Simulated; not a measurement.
**Sn: geometry relaxation (part 2 of 2)**

Sn (2 atoms in the cell); DFT, r2SCAN, plane waves, PAW, no spin polarisation; cutoff 500 eV, 6×6×6 k-mesh, Fermi–Dirac smearing of 0.134 eV. The structure derives from an entry of the Crystallography Open Database.

Geometry of the input (Å; fractional positions):
```
-2.9393  2.9393  1.6035
2.9393  -2.9393  1.6035
2.9393  2.9393  -1.6035
Sn 0.0000  0.0000  0.0000
Sn 0.7500  0.2500  0.5000
```

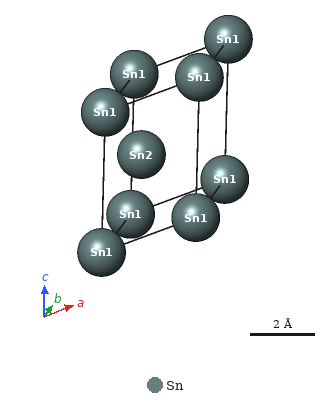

Fig. 1: The geometry at step 2 of the log (spheres-only view of the reduced cell, seen slightly off an axis; atoms are numbered from 1 in the order of the input).

### Log, continued
```
SCF iter   1: F=—  HF=-12077.053786 eV  |F-HF|=—  |Δ(HF+E_count)|=         —  Δρ=1.64e-5  dr2=6.77e-8  dr2_τ=3.63e-6  ethr=1.30e-10  ⟨swp⟩=3.5  Hψ=3962  notcnv=0
preconditioner: auto → Kerker (q_TF=auto, 2.437 Å⁻¹)  [metal: Δε(μ)=0.073 eV  Ē_g=29.346 eV  σ=0.134 eV  W_gap=0.13  n_scr=16 (ndim 8)  ℏωp=26.5 eV  f_vac=0.000  D(μ)=1.08/eV (n_scr^D=4)]
SCF iter   2: F=—  HF=-12077.053801 eV  |F-HF|=—  |Δ(HF+E_count)|=   1.47e-5  Δρ=1.85e-5  dr2=1.06e-7  dr2_τ=6.43e-10  ethr=1.30e-10  ⟨swp⟩=3.0  Hψ=1459  notcnv=0
SCF iter   3: F=—  HF=-12077.053801 eV  |F-HF|=—  |Δ(HF+E_count)|=   4.28e-8  Δρ=1.19e-5  dr2=4.73e-8  dr2_τ=2.99e-10  ethr=1.30e-10  ⟨swp⟩=1.0  Hψ=900  notcnv=0
SCF iter   4: F=—  HF=-12077.053801 eV  |F-HF|=—  |Δ(HF+E_count)|=   2.57e-8  Δρ=4.73e-6  dr2=9.60e-9  dr2_τ=1.01e-10  ethr=1.30e-10  ⟨swp⟩=1.0  Hψ=901  notcnv=0
SCF iter   5: F=-12077.053801 eV  HF=-12077.053801 eV  |F-HF|=4.32e-9  |Δ(HF+E_count)|=   3.33e-9  Δρ=3.63e-6  dr2=5.24e-9  dr2_τ=7.82e-11  ethr=2.34e-11  ⟨swp⟩=8.2  Hψ=4021  notcnv=0
SCF 4 converged in 5 iterations: F = -12077.053801 eV  dr2 = 5.24e-9
relax step   4: F+E_penalty+E_count = -12077.05380084 eV  Δ(F+E_penalty+E_count) = -6.254e-6 eV  max|allowed force component| = 3.469e-18 eV/Å  Δτ_max = 0.0000 Å  P = +0.001 GPa  Ω = 55.185 Å³  energy of the carried Pulay correction = +5.627e-6 eV  (5 SCF iters, dr2 threshold 6.55e-9 eV, accepted)
Initial wavefunctions: pseudopotential atomic-orbital guess (no wavefunctions were taken with the density)
iter 1 solved again at ethr=9.88e-8 eV; its pass at ethr=3.10e-3 eV (dr2=2.77e-5 eV) is discarded
SCF iter   1: F=—  HF=-12077.053798 eV  |F-HF|=—  |Δ(HF+E_count)|=         —  Δρ=4.62e-6  dr2=5.80e-9  dr2_τ=4.34e-9  ethr=9.88e-8  ⟨swp⟩=3.8  Hψ=7006  notcnv=0
eigensolver tolerance schedule: the retry pair's looser diagonalisation over-reported the residual by 4765.75 of it (diagonalisation noise at 0.18 of the residual, at the tolerance the schedule requests for it); recorded, not acted on — ethr = c·dr2/N_el stays at c = 1.0e-1
preconditioner: auto → Kerker (q_TF=auto, 2.437 Å⁻¹)  [metal: Δε(μ)=0.073 eV  Ē_g=29.347 eV  σ=0.134 eV  W_gap=0.13  n_scr=16 (ndim 8)  ℏωp=26.5 eV  f_vac=0.000  D(μ)=1.08/eV (n_scr^D=4)]
SCF iter   2: F=—  HF=-12077.053798 eV  |F-HF|=—  |Δ(HF+E_count)|=   6.49e-8  Δρ=2.89e-6  dr2=2.71e-9  dr2_τ=9.19e-11  ethr=2.07e-11  ⟨swp⟩=2.4  Hψ=1351  notcnv=0
SCF iter   3: F=—  HF=-12077.053798 eV  |F-HF|=—  |Δ(HF+E_count)|=   3.39e-9  Δρ=4.96e-7  dr2=1.38e-10  dr2_τ=3.25e-12  ethr=9.66e-12  ⟨swp⟩=2.0  Hψ=1017  notcnv=0
SCF iter   4: F=-12077.053798 eV  HF=-12077.053798 eV  |F-HF|=2.00e-11  |Δ(HF+E_count)|=  1.56e-10  Δρ=1.49e-7  dr2=1.27e-11  dr2_τ=2.44e-13  ethr=1.00e-12  ⟨swp⟩=6.6  Hψ=4288  notcnv=0
SCF 5 converged in 4 iterations: F = -12077.053798 eV  dr2 = 1.27e-11
relax step   5: F+E_penalty+E_count = -12077.05379831 eV  Δ(F+E_penalty+E_count) = +2.532e-6 eV  max|allowed force component| = 6.939e-18 eV/Å  Δτ_max = 0.0000 Å  P = +0.001 GPa  Ω = 55.185 Å³  stress off target by 1.34e-3 GPa  SCF on the basis re-selected at this cell (its energy is not comparable with the rows above)  (4 SCF iters)
basis re-selected at this cell: Δ(F+E_penalty+E_count) = +2.532e-6 eV, ΔP = +0.000 GPa vs the last step (what re-selecting the basis moved, of the pressure what is left beyond the Pulay correction that the steps carried, after the strain that the cell walked since its last selection, with what the two solves' SCF thresholds leave and, on support functions, any second-order correction that the steps lacked; it is no measure of the basis error at this ecutwfc). This SCF's stress stands 1.34e-3 GPa from its target on what of the cell is left free (relax.cell.stress_tol is 5.00e-2 GPa) and its largest allowed force component is 6.94e-18 eV/Å (relax.f_tol is 1.00e-2 eV/Å): within both
SCF converged after 4 iterations
Free energy (F): -12077.053798 eV
Harris-Foulkes:  -12077.053798 eV  (|F-HF|=2.00e-11)
Internal energy: -12076.990859 eV  (E = F + TS)
E sigma→0 (E₀):  -12077.022329 eV
Entropy (-TS):   -0.062939 eV (-31.469 meV/atom)
Fermi energy:    10.535107 eV
--- Per-component energies (eV) ---
  E_band       = -188.747326
  E_kinetic    = 372.540613
  E_local      = -1723.929109  (includes V_loc(G=0)·N_el)
  E_nonlocal   = -65.635838
  E_hartree    = 1075.753290
  E_xc         = -749.207989
  E_vxc        = -208.784813  (∫ρ·V_xc dr)
  E_paw        = -8318.512560  (= ΣΔE_a)
  E_vpaw       = -727.717709  (= ΣTr[D̂ρ^β])
  E_aug_tail   = -0.000001  (compensation charges beyond the density's cutoff)
  E_vtau       = 13.272865  (kinetic-family band-sum trace: ∫τ·v_τ [+ j·A + Jᵃ·Aᵃ] dr)
  E_ewald      = -2669.469905
  E_core_change = 1.470640  (= ΣΔE_core)
  E_smearing   = -0.062939  (= −TS)
  E_closure    = -0.000000  (closes the sum)
  Σ components = -12077.053798   (vs F -12077.053798, Δ=0.00e0)
--- Forces (eV/Å), atoms counted from 1 ---
  atom   1  Sn    -0.00000000    -0.00000000     0.00000000
  atom   2  Sn    -0.00000000     0.00000000     0.00000000
  max |Σ_I F_I| component: 1.04e-17 eV/Å
--- Stress (GPa, compression-positive) ---
        0.001338       0.000000       0.000000
        0.000000       0.001338       0.000000
       -0.000000      -0.000000       0.001022
  P = ⅓ Tr σ = 0.0012 GPa (0.012 kbar)
--- Band table (eV; the first three rows and the last of 30) ---
  k-point 0: bands = ["-11.9611", "-11.8964", "-11.8429", "-11.8335", "-11.6682", "-11.6682", "-11.6597", "-11.6597", "-11.5768", "-11.4677", "-1.1159", "6.5507", "8.2532", "8.2532", "13.7458", "16.7552", "16.7552", "17.7928", "17.8965", "20.5097", "21.2602", "22.3008", "22.6265", "22.6265", "22.6801", "22.6801", "23.2457", "34.0517", "34.0517", "35.6141"]
  k-point 1: bands = ["-11.9379", "-11.8991", "-11.8545", "-11.8148", "-11.6795", "-11.6587", "-11.6551", "-11.6518", "-11.5901", "-11.4905", "-0.8592", "4.9761", "8.5589", "9.4231", "14.8566", "15.0474", "15.6004", "17.6098", "17.8144", "21.1909", "21.5294", "21.9629", "23.4566", "23.6980", "23.7117", "23.8310", "24.2012", "31.0964", "33.5954", "33.8212"]
  k-point 2: bands = ["-11.9016", "-11.8775", "-11.8747", "-11.7652", "-11.7188", "-11.6557", "-11.6414", "-11.6292", "-11.6204", "-11.5431", "-0.0906", "2.9122", "9.4586", "10.7069", "12.8159", "13.7236", "17.1762", "17.3033", "17.7363", "20.8251", "20.9819", "24.5610", "25.1629", "25.3041", "25.4150", "25.7824", "26.2946", "28.2059", "30.8148", "31.1569"]
  k-point 29: bands = ["-11.9053", "-11.9053", "-11.7007", "-11.7007", "-11.6857", "-11.6857", "-11.6654", "-11.6654", "-11.6557", "-11.6557", "2.5179", "2.5179", "5.4736", "5.4736", "16.0258", "16.0258", "19.9785", "19.9785", "23.6897", "23.6897", "24.0746", "24.0746", "25.3706", "25.3706", "25.4775", "25.4775", "25.9227", "25.9227", "26.1160", "26.1160"]
--- Relaxed structure (4 steps of the walk, 4 accepted, 1 SCFs on fresh bases) ---
  F+E_penalty+E_count = -12077.05379831 eV   max|allowed force component| = 6.939e-18 eV/Å   (the final SCF, on the basis selected at the relaxed cell)
  cell:  # Å, volume = 55.1845 Å³
    - [-2.9524225244616833, 2.9524225244616833, 1.5827066201936901]
    - [2.9524225244616833, -2.9524225244616833, 1.5827066201936901]
    - [2.9524225244616833, 2.9524225244616833, -1.5827066201936901]
  atoms:
    - { symbol: Sn, position: [6.142791015694367e-36, 2.0475970052314558e-36, 8.190388020925823e-36] }
    - { symbol: Sn, position: [0.7500000000000001, 0.24999999999999997, 0.5000000000000001] }
```

### File rho_z.tsv
```
# z_ang	rho[e/angstrom^3]
# format = dft-planar-average/11
# lattice	-2.952422524	2.952422524	1.582706620
# lattice	2.952422524	-2.952422524	1.582706620
# lattice	2.952422524	2.952422524	-1.582706620
# sites	2
# site	50	0.000000000	0.000000000	-0.000000000
# site	50	-0.000000000	2.952422524	0.791353310
0.000000	1.005889e0
0.124035	9.553138e-1
0.248070	8.223232e-1
0.372105	6.514474e-1
0.496140	4.881155e-1
0.620175	3.598641e-1
0.744210	2.733279e-1
0.868245	2.221786e-1
0.992280	1.965372e-1
1.116315	1.888886e-1
1.240350	1.965372e-1
1.364385	2.221786e-1
1.488420	2.733279e-1
1.612455	3.598641e-1
1.736490	4.881155e-1
1.860526	6.514474e-1
1.984561	8.223232e-1
2.108596	9.553138e-1
2.232631	1.005889e0
2.356666	9.553138e-1
2.480701	8.223232e-1
2.604736	6.514474e-1
2.728771	4.881155e-1
2.852806	3.598641e-1
2.976841	2.733279e-1
3.100876	2.221786e-1
3.224911	1.965372e-1
3.348946	1.888886e-1
3.472981	1.965372e-1
3.597016	2.221786e-1
3.721051	2.733279e-1
3.845086	3.598641e-1
3.969121	4.881155e-1
4.093156	6.514474e-1
4.217191	8.223232e-1
4.341226	9.553138e-1
```

### File v_z.tsv
```
# z_ang	v_es[eV]	v_tot[eV]
# format = dft-planar-average/11
# xc	r2scan
# density_cutoff_ev	2000
# datasets	Sn=:simpson_from_first_knot:soft:shift=0
# lattice	-2.952422524	2.952422524	1.582706620
# lattice	2.952422524	-2.952422524	1.582706620
# lattice	2.952422524	2.952422524	-1.582706620
# sites	2
# site	50	0.000000000	0.000000000	-0.000000000
# site	50	-0.000000000	2.952422524	0.791353310
0.000000	9.556978e0	-3.322444e0
0.124035	9.359006e0	-3.410501e0
0.248070	8.838476e0	-3.580367e0
0.372105	8.188016e0	-3.663849e0
0.496140	7.651471e0	-3.564602e0
0.620175	7.435280e0	-3.230740e0
0.744210	7.628416e0	-2.602612e0
0.868245	8.146884e0	-1.775479e0
0.992280	8.729781e0	-1.071764e0
1.116315	8.994800e0	-8.000882e-1
1.240350	8.729781e0	-1.071764e0
1.364385	8.146884e0	-1.775479e0
1.488420	7.628416e0	-2.602612e0
1.612455	7.435280e0	-3.230740e0
1.736490	7.651471e0	-3.564602e0
1.860526	8.188016e0	-3.663849e0
1.984561	8.838476e0	-3.580367e0
2.108596	9.359006e0	-3.410501e0
2.232631	9.556978e0	-3.322444e0
2.356666	9.359006e0	-3.410501e0
2.480701	8.838476e0	-3.580367e0
2.604736	8.188016e0	-3.663849e0
2.728771	7.651471e0	-3.564602e0
2.852806	7.435280e0	-3.230740e0
2.976841	7.628416e0	-2.602612e0
3.100876	8.146884e0	-1.775479e0
3.224911	8.729781e0	-1.071764e0
3.348946	8.994800e0	-8.000882e-1
3.472981	8.729781e0	-1.071764e0
3.597016	8.146884e0	-1.775479e0
3.721051	7.628416e0	-2.602612e0
3.845086	7.435280e0	-3.230740e0
3.969121	7.651471e0	-3.564602e0
4.093156	8.188016e0	-3.663849e0
4.217191	8.838476e0	-3.580367e0
4.341226	9.359006e0	-3.410501e0
```

### Trajectory as extended XYZ (Å, eV, eV/Å), 5 frames, from step=1 to step=5
```
2
Lattice="-2.9393 2.9393 1.6035 2.9393 -2.9393 1.6035 2.9393 2.9393 -1.6035" Properties=species:S:1:pos:R:3:forces:R:3 step=1 energy=-12077.05053 pressure_GPa=-0.10
Sn    0.0000    0.0000    0.0000    0.0000   0.0000   0.0000
Sn    0.0000    2.9393    0.8018    0.0000   0.0000   0.0000
2
Lattice="-2.9532 2.9532 1.5845 2.9532 -2.9532 1.5845 2.9532 2.9532 -1.5845" Properties=species:S:1:pos:R:3:forces:R:3 step=2 energy=-12077.05377 pressure_GPa=-0.08
Sn    0.0000    0.0000    0.0000    0.0000   0.0000   0.0000
Sn    0.0000    2.9532    0.7923    0.0000   0.0000   0.0000
2
Lattice="-2.9517 2.9517 1.5821 2.9517 -2.9517 1.5821 2.9517 2.9517 -1.5821" Properties=species:S:1:pos:R:3:forces:R:3 step=3 energy=-12077.05379 pressure_GPa=0.05
Sn    0.0000    0.0000    0.0000    0.0000   0.0000   0.0000
Sn    0.0000    2.9517    0.7911    0.0000   0.0000   0.0000
2
Lattice="-2.9524 2.9524 1.5827 2.9524 -2.9524 1.5827 2.9524 2.9524 -1.5827" Properties=species:S:1:pos:R:3:forces:R:3 step=4 energy=-12077.05380 pressure_GPa=0.00
Sn    0.0000    0.0000    0.0000    0.0000   0.0000   0.0000
Sn    0.0000    2.9524    0.7914    0.0000   0.0000   0.0000
2
Lattice="-2.9524 2.9524 1.5827 2.9524 -2.9524 1.5827 2.9524 2.9524 -1.5827" Properties=species:S:1:pos:R:3:forces:R:3 step=5 energy=-12077.05380 pressure_GPa=0.00
Sn    0.0000    0.0000    0.0000    0.0000   0.0000   0.0000
Sn    0.0000    2.9524    0.7914    0.0000   0.0000   0.0000
```

### Key numbers

```tsv
quantity	value
outcome	converged
space group (tolerance 0.01 Å)	I4₁/amd (141)
electrons treated	28
free energy	−12077.0538 eV
Fermi energy	10.535 eV
pressure	0.00 GPa
final volume	55.18 Å³
largest force (length of the vector) at the end	under 0.001 eV/Å
final cell	a = 4.465 Å, b = 4.465 Å, c = 4.465 Å, α = 97.22°, β = 97.22°, γ = 138.48°
hardware	1 thread of an Arm (aarch64) CPU, shared host
wall time	30 s
peak memory	0.54 GiB
```

### Notes

Settings noted for this run: scf.n_extra_bands set to 16.
